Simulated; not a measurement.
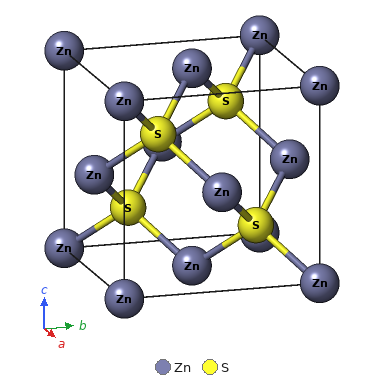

System: ZnS, space group F-43m (No. 216). The picture shows the conventional cell.

Input of the run:
```
crystal:
  lattice:
    - [0.0, 2.7657317419, 2.7657317419]
    - [2.7657317419, 0.0, 2.7657317419]
    - [2.7657317419, 2.7657317419, 0.0]
  atoms:
    - { symbol: Zn, position: [0.0, 0.0, 0.0] }
    - { symbol: S, position: [0.75, 0.75, 0.75] }
basis:
  ecutwfc: 420
kpoints:
  mp_grid: { grid: [10, 10, 10] }
hamiltonian:
  xc: pbe
scf:
  occupations: { method: fixed }
output:
  eigenvalues: true
phonons:
  method: dfpt
  dielectric: true
  rigid_motions: translations
  eigenvectors: true
```

Launched with:
```bash
dft run input.yaml --threads 1 --pin off --max-ram 3072MiB --backend cpu --events-out ev --progress --plain --runs-dir out
```

Calculation: optical phonons of an insulator on the approach to the zone centre along x, y and z with the field of polar modes, imaginary frequencies are negative; plane waves with PAW datasets. Level: PBE, no spin polarisation.

wave cutoff 420 eV; k mesh 10×10×10; occupations fixed; pressure −3 GPa.

Describe the result: the polar optical modes, transverse and longitudinal, approaching the zone centre along x.

The transverse (TO, twofold) lines lie at 237.9 and the longitudinal (LO) ones at 309.6 cm⁻¹, the same along x, y and z by the cubic symmetry.

```json
{"at": "x", "frequency (cm⁻¹)": "237.9", "degeneracy": "2", "dipole strength ((D/Å)²/amu)": "9.34"}
{"at": "x", "frequency (cm⁻¹)": "309.6", "degeneracy": "1", "dipole strength ((D/Å)²/amu)": "4.67"}
```

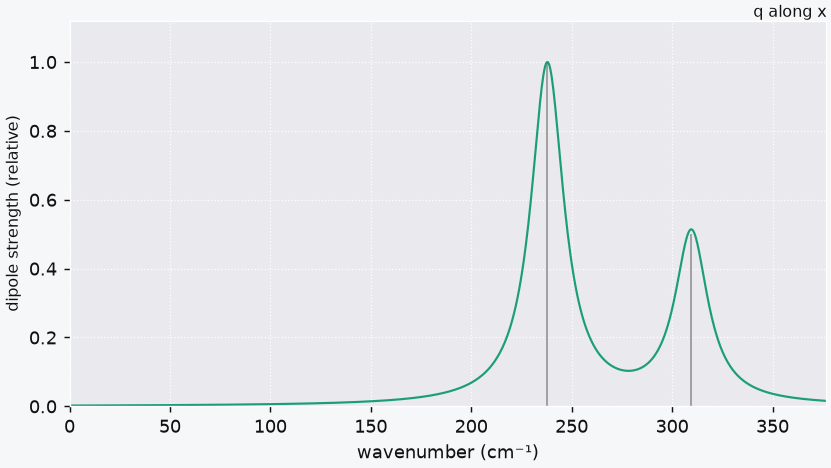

Lines are broadened by Lorentzians of 20 cm⁻¹ full width; the spectrum is scaled to its strongest line.

Caveats: response not fully shown to be converged on the k mesh.

The PBE phonon run behind this took 81 s on one thread of Arm Neoverse V1, with a peak memory of 0.64 GiB. The host was shared, so the time is rough. The program was a development build.
